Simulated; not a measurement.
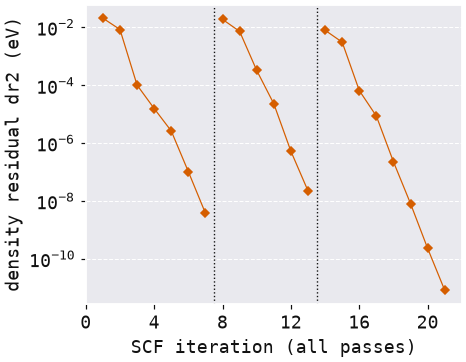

Convergence history. SCF iterations of a calculation: density residual dr2. TaN (Cmcm, 4 atoms in the cell); the program, DFT PBE, scalar-relativistic, plane waves, PAW; cutoff 420 eV, 24×24×10 k-mesh, Gaussian smearing of 0.1 eV. Each stretch between dotted lines is the SCF of one geometry step of a relaxation. The starting density is a sum of atomic densities corrected by a trained network.

It did not finish: the time limit cut it off after 21 iterations in all. There are 3 passes, of 7, 6 and 8 iterations. In pass 3, the residual is still falling at the last step (down to 8 × 10⁻¹²). The residual starts near 0.02 and ends near 8 × 10⁻¹² eV.

The PBE cell relaxation behind this was stopped at its time limit after 4.7 min of wall time on one thread of Arm Neoverse V1. Shared host; development build.
